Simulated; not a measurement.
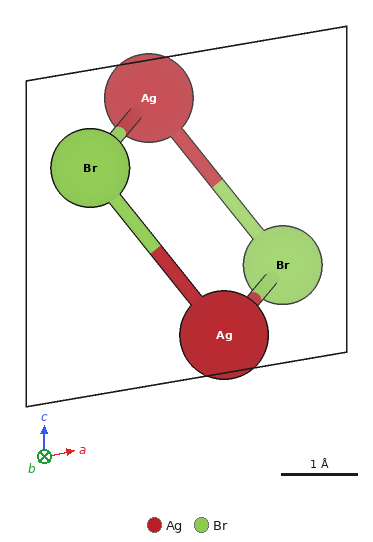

The starting structure (ball-and-stick view of the cell of the calculation, along the b axis).

**Geometry relaxation of AgBr**

The run: geometry relaxation of AgBr (4 atoms in the cell). Method and program: DFT PBE+D3(BJ), scalar-relativistic, plane waves, PAW, no spin polarisation.

The structure derives from an entry of the Crystallography Open Database. It belongs to a series of runs on one base structure; here: 2 of 2 NH3 taken out, relaxed.

### What the program printed
```
Engine: dft, aarch64-unknown-linux-gnu
Pseudopotentials: kind: paw
Pseudopotential: Ag, paw, valence charge 19, recommended cutoff 420 eV (normal), Ag.paw
Pseudopotential: Br, paw, valence charge 7, recommended cutoff 420 eV (normal), Br.paw
Functional definition: PBE
  parameter kappa = 0.804
  parameter beta = 0.06672455060314922
  exchange = pbe_x(kappa = kappa, mu = beta*pi^2/3)
  correlation = pbe_c(beta = beta)
Crystal: 4 atoms, lattice volume = 94.891 Å³
Basis set: ecut = 420 eV, 1863 PW (Γ), exchange–correlation on 60×72×60 points (8 copies of the dense FFT grid, shifted against one another)
Bands: 32, of which v1, the nominal top of the filled ones, is band 26 counted from 1 (25 counted from 0)
Symmetry: 4 space group operations
Space group: P21/m (ITA 11), of the structure as read, at distance tolerance 4.6e-5 Å
k-points: 80 of 216
Non-local potential: Ag, projectors of the file, l = 0: 3, l = 1: 2, l = 2: 2, l = 3: 1
Non-local potential: Br, projectors of the file, l = 0: 2, l = 1: 2, l = 2: 2
PAW form: soft (Blöchl's): semilocal exchange-correlation on the pseudo side does not see the compensation charge
PAW one-centre angular grid: Ag, 590 points (default); XC on 64 Gauss nodes
PAW one-centre angular grid: Br, 110 points (default); XC on 64 Gauss nodes
Initial density: superposition of atomic densities (neutral atoms: chi_scale 0, normalization atom), corrected by the library's trained network
Initial wavefunctions: pseudopotential atomic-orbital guess
Functional: x = pbe(κ = 0.804, μ = 0.2195149727645171), c = pbe(β = 0.06672455060314922)
SCF iter   1: F=—  HF=-20750.105314 eV  |F-HF|=—  |Δ(HF+E_count)|=         —  Δρ=9.68e-4  dr2=5.91e-4  ethr=1.77e-3  ⟨swp⟩=6.9  Hψ=10966  notcnv=0  defer=1
preconditioner: auto → Resta (q_TF=auto, 2.468 Å⁻¹)  ε∞=6.3  [insulator: Δε(μ)=0.663 eV  Ē_g=9.917 eV  σ=0.020 eV  W_gap=1.00  n_scr=24 (ndim 8)  ℏωp=22.9 eV  f_vac=0.008  D(μ)=0.00/eV (n_scr^D=0)  ε∞_Penn≈6.3]
SCF iter   2: F=—  HF=-20750.106738 eV  |F-HF|=—  |Δ(HF+E_count)|=   1.42e-3  Δρ=5.57e-4  dr2=2.43e-4  ethr=1.14e-6  ⟨swp⟩=3.3  Hψ=6837  notcnv=0  defer=77
SCF iter   3: F=—  HF=-20750.106822 eV  |F-HF|=—  |Δ(HF+E_count)|=   8.37e-5  Δρ=2.40e-4  dr2=4.40e-5  ethr=4.67e-7  ⟨swp⟩=2.0  Hψ=4062  notcnv=0  defer=77
SCF iter   4: F=—  HF=-20750.106770 eV  |F-HF|=—  |Δ(HF+E_count)|=   5.16e-5  Δρ=7.53e-5  dr2=4.89e-6  ethr=8.47e-8  ⟨swp⟩=2.3  Hψ=3789  notcnv=0  defer=77
SCF iter   5: F=—  HF=-20750.106771 eV  |F-HF|=—  |Δ(HF+E_count)|=   6.88e-7  Δρ=2.06e-5  dr2=7.44e-7  ethr=9.40e-9  ⟨swp⟩=2.0  Hψ=3870  notcnv=0  defer=77
SCF iter   6: F=-20750.106771 eV  HF=-20750.106771 eV  |F-HF|=1.36e-8  |Δ(HF+E_count)|=   2.73e-7  Δρ=7.25e-6  dr2=5.34e-8  ethr=1.92e-10  ⟨swp⟩=8.2  Hψ=12074  notcnv=0
SCF 1 converged in 6 iterations: F = -20750.106771 eV  dr2 = 5.34e-8
  greatest PAW one-centre occupation: 1.000 electrons in one spin orbital (limit 2), on the Ag atom at site 1 (counted from 0), in its partial waves of l = 0
relax step   1: F+E_penalty+E_count = -20750.10677094 eV  Δ(F+E_penalty+E_count) = +0.000e0 eV  max|allowed force component| = 2.297e-3 eV/Å  Δτ_max = 0.0000 Å  P = -0.057 GPa  Ω = 94.891 Å³  (6 SCF iters, dr2 threshold 1.00e-7 eV, accepted)
Initial density: handed on by an earlier stage of this run
Initial wavefunctions: pseudopotential atomic-orbital guess (no wavefunctions were taken with the density)
iter 1 solved again at ethr=8.45e-8 eV; its pass at ethr=3.10e-3 eV (dr2=4.40e-5 eV) is discarded
SCF iter   1: F=—  HF=-20750.106827 eV  |F-HF|=—  |Δ(HF+E_count)|=         —  Δρ=7.42e-6  dr2=5.20e-8  ethr=8.45e-8  ⟨swp⟩=4.2  Hψ=18991  notcnv=0
preconditioner: auto → Resta (q_TF=auto, 2.468 Å⁻¹)  ε∞=6.3  [insulator: Δε(μ)=0.667 eV  Ē_g=9.915 eV  σ=0.020 eV  W_gap=1.00  n_scr=24 (ndim 8)  ℏωp=22.9 eV  f_vac=0.007  D(μ)=0.00/eV (n_scr^D=0)  ε∞_Penn≈6.3]
SCF iter   2: F=—  HF=-20750.106771 eV  |F-HF|=—  |Δ(HF+E_count)|=   5.58e-5  Δρ=4.05e-6  dr2=2.17e-8  ethr=1.00e-10  ⟨swp⟩=3.0  Hψ=5262  notcnv=0
SCF iter   3: F=—  HF=-20750.106771 eV  |F-HF|=—  |Δ(HF+E_count)|=   1.32e-8  Δρ=1.26e-6  dr2=2.15e-9  ethr=4.17e-11  ⟨swp⟩=2.0  Hψ=3851  notcnv=0
SCF iter   4: F=-20750.106771 eV  HF=-20750.106771 eV  |F-HF|=3.27e-11  |Δ(HF+E_count)|=   1.73e-9  Δρ=3.64e-7  dr2=1.20e-10  ethr=1.23e-12  ⟨swp⟩=5.6  Hψ=10503  notcnv=0
SCF 2 converged in 4 iterations: F = -20750.106771 eV  dr2 = 1.20e-10
relax step   2: F+E_penalty+E_count = -20750.10677096 eV  Δ(F+E_penalty+E_count) = -1.503e-8 eV  max|allowed force component| = 2.255e-3 eV/Å  Δτ_max = 0.0000 Å  P = -0.057 GPa  Ω = 94.891 Å³  stress off target by 8.47e-2 GPa  SCF on the basis re-selected at this cell (its energy is not comparable with the rows above)  (4 SCF iters)
```

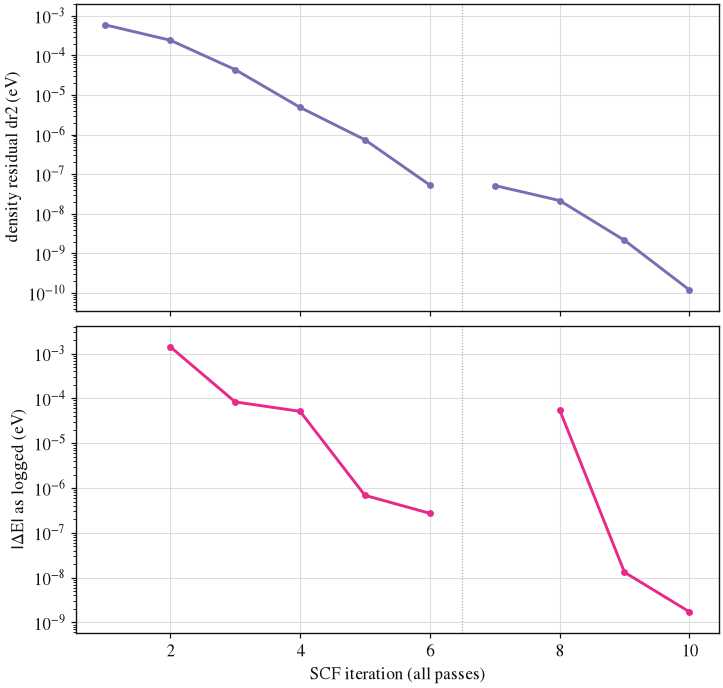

Convergence of the self-consistent field: density residual dr2 and size of the energy change against the SCF iteration. The dotted lines part the SCF passes of the relaxation: geometry steps, rejected trials and re-solves on a re-selected basis. The passes take 6 and 4 iterations.

```
basis re-selected at this cell: Δ(F+E_penalty+E_count) = -1.503e-8 eV, ΔP = +0.000 GPa vs the last step (what re-selecting the basis moved, of the pressure what is left beyond the Pulay correction that the steps carried, after the strain that the cell walked since its last selection, with what the two solves' SCF thresholds leave and, on support functions, any second-order correction that the steps lacked; it is no measure of the basis error at this ecutwfc). This SCF's stress stands 8.47e-2 GPa from its target on what of the cell is left free (relax.cell.stress_tol is 2.00e-1 GPa) and its largest allowed force component is 2.26e-3 eV/Å (relax.f_tol is 4.00e-2 eV/Å): within both
SCF converged after 4 iterations
Free energy (F): -20750.106771 eV
Harris-Foulkes:  -20750.106771 eV  (|F-HF|=3.27e-11)
Internal energy: -20750.106771 eV  (E = F + TS)
E sigma→0 (E₀):  -20750.106771 eV
Fermi energy:    8.281680 eV
--- Per-component energies (eV) ---
  E_band       = -733.375157
  E_kinetic    = 1322.883828
  E_local      = -6945.437589  (includes V_loc(G=0)·N_el)
  E_nonlocal   = 306.837574
  E_hartree    = 3054.885753
  E_xc         = -895.355679
  E_vxc        = -672.508515  (∫ρ·V_xc dr)
  E_paw        = -12303.204065  (= ΣΔE_a)
  E_vpaw       = -854.923044  (= ΣTr[D̂ρ^β])
  E_aug_tail   = 0.000640  (compensation charges beyond the density's cutoff)
  E_ewald      = -5289.270325
  E_disp       = -1.446909  (pairwise vdW)
  E_smearing   = -0.000000  (= −TS)
  E_closure    = 0.000000  (closes the sum)
  Σ components = -20750.106771   (vs F -20750.106771, Δ=0.00e0)
--- Forces (eV/Å), atoms counted from 1 ---
  atom   1  Ag    -0.00225506     0.00000000     0.00113544
  atom   2  Ag     0.00225506     0.00000000    -0.00113544
  atom   3  Br    -0.00105102     0.00000000     0.00013687
  atom   4  Br     0.00105102     0.00000000    -0.00013687
  max |Σ_I F_I| component: 0.00e0 eV/Å
--- Stress (GPa, compression-positive) ---
       -0.050159       0.000000       0.015051
        0.000000      -0.043191       0.000000
        0.015051       0.000000      -0.078184
  P = ⅓ Tr σ = -0.0572 GPa (-0.572 kbar)
--- Band table (eV; the first three rows and the last of 80) ---
  k-point 0: bands = ["-82.1721", "-82.1688", "-45.7358", "-45.7132", "-45.7019", "-45.6957", "-45.6648", "-45.6608", "-6.9222", "-6.2613", "3.9093", "3.9105", "3.9371", "4.0572", "4.7270", "4.9147", "5.1400", "5.1794", "5.4654", "5.5002", "5.8032", "6.3552", "6.4166", "6.5122", "7.4674", "7.7408", "8.6146", "10.7819", "13.7823", "15.4842", "15.5806", "17.2619"]
  k-point 1: bands = ["-82.1721", "-82.1688", "-45.7357", "-45.7132", "-45.7019", "-45.6958", "-45.6649", "-45.6607", "-6.8606", "-6.2775", "3.7497", "3.8020", "3.8709", "4.1519", "4.6540", "4.9177", "5.1231", "5.3011", "5.3437", "5.4722", "5.6126", "5.6142", "6.6843", "7.1263", "7.3499", "7.6510", "9.4854", "11.1683", "13.5979", "15.1411", "15.4858", "17.2595"]
  k-point 2: bands = ["-82.1721", "-82.1688", "-45.7356", "-45.7133", "-45.7021", "-45.6959", "-45.6651", "-45.6607", "-6.7077", "-6.3384", "3.5314", "3.5783", "3.7985", "4.1060", "4.3624", "4.5663", "5.1761", "5.2328", "5.3239", "5.4317", "5.5604", "5.9609", "6.8170", "7.2341", "7.4215", "7.5012", "11.0081", "12.0640", "13.2863", "14.5394", "14.7360", "16.9148"]
  k-point 79: bands = ["-82.1704", "-82.1704", "-45.7259", "-45.7259", "-45.6977", "-45.6977", "-45.6630", "-45.6630", "-6.4343", "-6.4343", "3.7306", "3.7306", "4.2703", "4.2703", "4.3517", "4.3517", "5.3628", "5.3628", "5.4321", "5.4321", "5.8451", "5.8451", "6.0542", "6.0542", "6.0803", "6.0803", "11.8033", "11.8033", "16.0990", "16.0990", "16.3302", "16.3302"]
--- Relaxed structure (1 steps of the walk, 1 accepted, 1 SCFs on fresh bases) ---
  F+E_penalty+E_count = -20750.10677096 eV   max|allowed force component| = 2.255e-3 eV/Å   (the final SCF, on the basis selected at the relaxed cell)
  cell:  # Å, volume = 94.8907 Å³
    - [4.2773508526, 0.0, 0.6244091068]
    - [0.0, 5.1447655156, 0.0]
    - [0.1041213145, 0.0, 4.3272442842]
  atoms:
    - { symbol: Ag, position: [0.6172063597, 0.25, 0.11658414129999999] }
    - { symbol: Ag, position: [0.3827936403, 0.75, 0.8834158586999998] }
    - { symbol: Br, position: [0.199940369, 0.25, 0.6994844793999999] }
    - { symbol: Br, position: [0.800059631, 0.75, 0.3005155206] }
```

### Trajectory as extended XYZ (Å, eV, eV/Å), 2 frames, from step=1 to step=2
```
4
Lattice="4.2774 0.0000 0.6244 0.0000 5.1448 0.0000 0.1041 0.0000 4.3272" Properties=species:S:1:pos:R:3:forces:R:3 step=1 energy=-20750.10677 pressure_GPa=-0.06
Ag    2.6521    1.2862    0.8899   -0.0023   0.0000   0.0011
Ag    1.7293    3.8586    4.0618    0.0023   0.0000  -0.0011
Br    0.9280    1.2862    3.1517   -0.0011   0.0000   0.0001
Br    3.4534    3.8586    1.8000    0.0011   0.0000  -0.0001
4
Lattice="4.2774 0.0000 0.6244 0.0000 5.1448 0.0000 0.1041 0.0000 4.3272" Properties=species:S:1:pos:R:3:forces:R:3 step=2 energy=-20750.10677 pressure_GPa=-0.06
Ag    2.6521    1.2862    0.8899   -0.0023   0.0000   0.0011
Ag    1.7293    3.8586    4.0618    0.0023   0.0000  -0.0011
Br    0.9280    1.2862    3.1517   -0.0011   0.0000   0.0001
Br    3.4534    3.8586    1.8000    0.0011   0.0000  -0.0001
```

The run was set up as follows.

### The input
```yaml
crystal:
  lattice:
    - [4.2773508526, 0.0, 0.6244091068]
    - [0.0, 5.1447655156, 0.0]
    - [0.1041213145, 0.0, 4.3272442842]
  atoms:
    - { symbol: Ag, position: [0.6172063597, 0.25, 0.1165841413] }
    - { symbol: Ag, position: [0.3827936403, 0.75, 0.8834158587] }
    - { symbol: Br, position: [0.199940369, 0.25, 0.6994844794] }
    - { symbol: Br, position: [0.800059631, 0.75, 0.3005155206] }
basis:
  ecutwfc: 420
kpoints:
  mp_grid: { grid: [6, 6, 6] }
hamiltonian:
  xc: pbe
  dispersion: d3bj
scf:
  occupations: { method: gaussian, width: 0.02 }
output:
  forces: true
  stress: true
  eigenvalues: true
relax:
  adjacent_minimum: "off"
  f_tol: 0.04
  max_steps: 70
  cell: { stress_tol: 0.2 }
```

Launched with:
```bash
dft run input.yaml --threads 2 --pin off --max-ram 5120MiB --backend cpu --events-out ev --progress --plain --runs-dir out
```

### Summary

| quantity | value |
| --- | --- |
| outcome | converged |
| space group (tolerance 0.01 Å) | Cmcm (63) |
| electrons treated | 52 |
| free energy | −20750.1068 eV |
| Fermi energy | 8.282 eV |
| gap on the k-point mesh | 0.67 eV |
| pressure | −0.06 GPa |
| final volume | 94.89 Å³ |
| largest force (length of the vector) at the end | 0.003 eV/Å |
| final cell | a = 4.323 Å, b = 5.145 Å, c = 4.328 Å, α = 90.00°, β = 80.32°, γ = 90.00° |
| hardware | 2 threads of Arm Neoverse V2, 24 GiB of memory available, shared host |
| wall time | 11 s (CPU time 22 s) |
| peak memory | 0.48 GiB |
